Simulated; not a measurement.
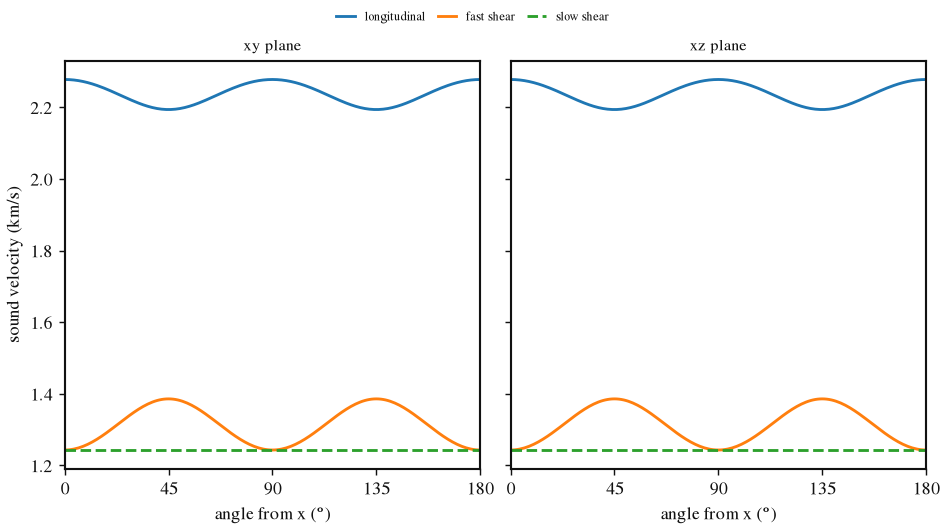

How it was computed, with an electronic-structure code: plane-wave DFT, no spin polarisation; elastic constants in Voigt order on the axes of the given cell. Level: revPBE with D3(BJ).

k mesh 5×5×5; occupations cold smearing; smearing width 0.05 eV; potentials built-in PAW; wave cutoff 420 eV; density cutoff 1680 eV.

The given structure:
```
CELL_PARAMETERS angstrom
4.56670 0.00000 0.00000
0.00000 4.56670 0.00000
0.00000 0.00000 4.56670
ATOMIC_POSITIONS crystal
Cs 0.00000 0.00000 0.00000
I 0.50000 0.50000 0.50000
```

Sound velocities against the direction of travel in the xy and xz planes, from the elastic constants and the density for CsI, space group Pm-3m (No. 221).

Along x the longitudinal wave runs at 2.28 km/s and the transverse ones at 1.24 and 1.24 km/s, the same along y and z; along x + y they run at 2.19, 1.39 and 1.24 km/s (density 4.53 g/cm³). Over all directions E runs from 17.6 to 21.0 GPa, a ratio of 1.20. E is 21.0 GPa along x, y and z alike, and 17.6 GPa along the body diagonal x + y + z. The Hill averages are K = 11.9 GPa and G = 7.6 GPa; K/G = 1.57.

Keep in mind: the functional was run on potentials made for another functional.

Cost: the revPBE+D3(BJ) elastic-constant run behind this (2 atoms in its input) needed 13 s (wall time) on 2 threads of Arm Neoverse V2. The host was shared with other jobs. The program was a development build.
